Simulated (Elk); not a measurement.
Consider NbN.

```
CELL_PARAMETERS angstrom
2.94000 0.00000 0.00000
-1.47000 2.54611 0.00000
0.00000 0.00000 2.79000
ATOMIC_POSITIONS crystal
Nb 0.00000 0.00000 0.00000
N 0.66667 0.33333 0.50000
```

Space group P-6m2.

Theory: DFT, PBE, all-electron APW+lo, Dirac cores, scalar-relativistic bands (Elk).

Q: What will maps of the electron density and electron localisation function show?

A: Nb–N (2.20 Å): ρ at the midpoint is about 0.56 e/Å³; the ELF peaks at about 0.85 in the valence shell of N, 0.6 Å from its nucleus, and drops to about 0.15 between the two atoms: no localised pair shows between them.
Nb–Nb (2.79 Å): ρ at the midpoint is about 0.32 e/Å³; the ELF is about 0.20 at the midpoint (no localised pair shows between them).
The ELF has a maximum of about 0.75 in the space between the atoms, on no atom or two-centre bond.

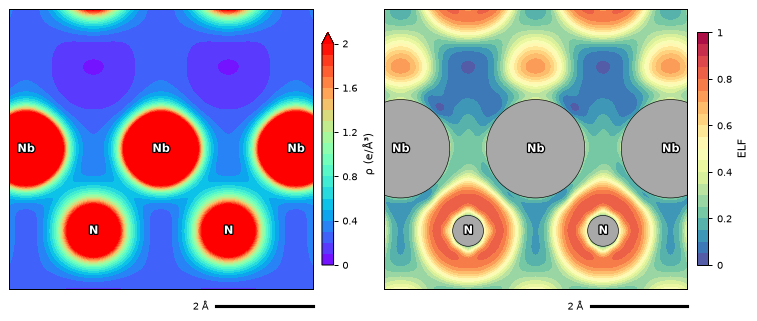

Computed electron density and electron localisation function on the (110) plane of the conventional cell, in this order. Grey discs cover the atomic cores in the ELF map. 

Cost: the Elk run behind this (2 atoms in its input) took 2.7 min of wall time on one thread (processor not recorded). The command was `OMP_NUM_THREADS=1 elk`.
